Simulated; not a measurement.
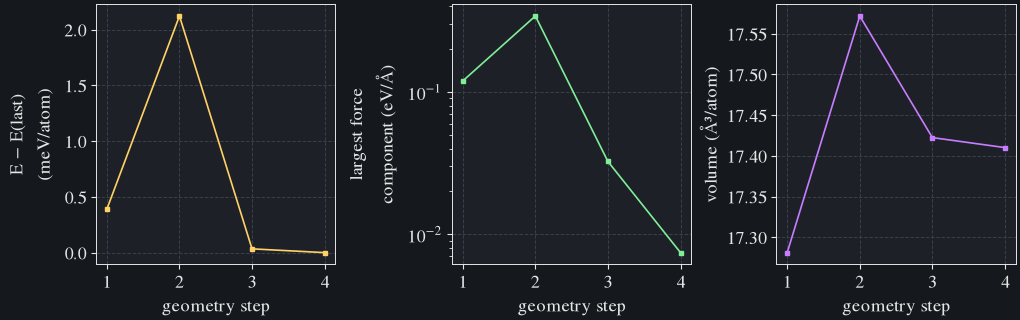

History of a geometry optimisation. A closing SCF on a freshly chosen basis isn't drawn.

System: Y2SeO2 (P-3m1, 5 atoms in the cell).
Method: DFT PBE, scalar-relativistic, plane waves, PAW; cutoff 420 eV, tetrahedron occupations.

### How did the optimisation end?

The optimisation met its thresholds at geometry 4, counting the start as the first. The energy fell by about 0.39 meV/atom from the first step to the last. Step 2 went uphill and was rejected by the line search. The largest force component goes from about 0.12 eV/Å at the start to 7 × 10⁻³ eV/Å at the end, with a peak of 0.34 eV/Å at step 2.

### Was the starting cell too large or too small?

The volume grows from 17.28 to 17.41 Å³ per atom (+0.7 %), overshooting to 17.57 at step 2. The start was compressed.

The PBE cell relaxation behind this (5 atoms in its input) took 12 s of wall time on one thread (processor not recorded). The program was a development build.
